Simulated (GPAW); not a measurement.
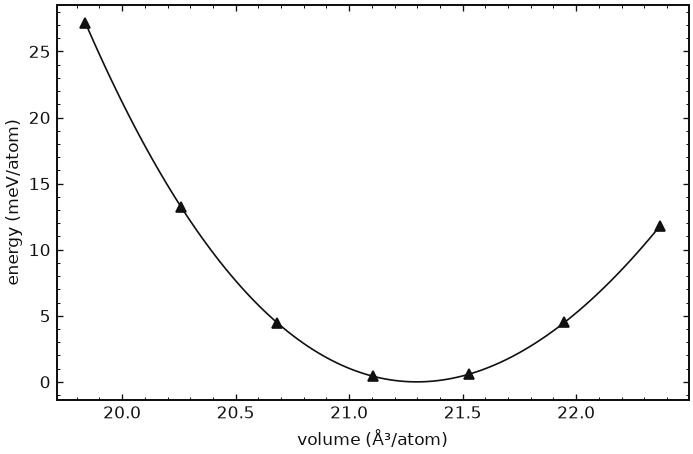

The figure shows the energy against volume for YGa₂, space group P6/mmm (No. 191).

Structure:
```
CELL_PARAMETERS angstrom
4.21700 0.00000 0.00000
-2.10850 3.65203 0.00000
0.00000 0.00000 4.11100
ATOMIC_POSITIONS crystal
Y 0.00000 0.00000 0.00000
Ga 0.66667 0.33333 0.50000
Ga 0.33333 0.66667 0.50000
```

Calculation (GPAW 26.7.0): PAW DFT in plane waves, on a grid or in atomic orbitals, no spin polarisation; energies at scaled volumes of the given cell, shape and fractions fixed, counted from the fit's minimum, third-order Birch-Murnaghan fit. Level: PBE.

- k mesh: 7×7×7
- occupations: Fermi–Dirac
- smearing width: 0.05 eV
- potentials: GPAW PAW data sets (gpaw data 1.2.1)
- wave cutoff: 600 eV
- program settings: basis pw

This calculation gives: equilibrium volume 21.30 Å³/atom and bulk modulus 76.6 GPa.

Now Y is replaced by Ca on all its sites, which gives CaGa₂ in the same structure. The second calculation uses k mesh 7×7×6. Predict the effect.

The equilibrium volume rises from 21.30 to 23.84 Å³/atom (+12 %) and the bulk modulus falls from 76.6 to 48.7 GPa (−36 %).

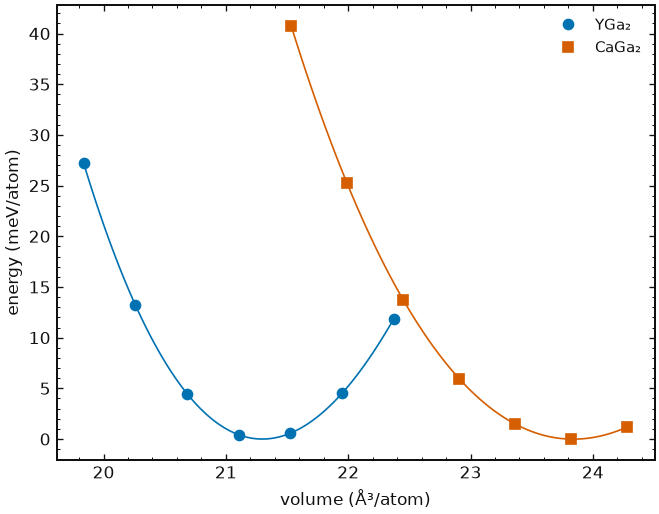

The two results together.

For both, limits of the calculation: the atomic fractions, and in a volume scan the shape, are frozen while scaling, which makes layered, chain and framework solids too stiff.

V0 and the bulk modulus come from third-order Birch–Murnaghan fits.

Timing: of two timed runs behind this (PBE equation of state; inputs of 3 atoms), the shorter needed 1.8 min of wall time and the longer 2.5 min, on one thread of Arm Neoverse V1 or Arm Neoverse V2. The hosts were shared, so the times are rough.
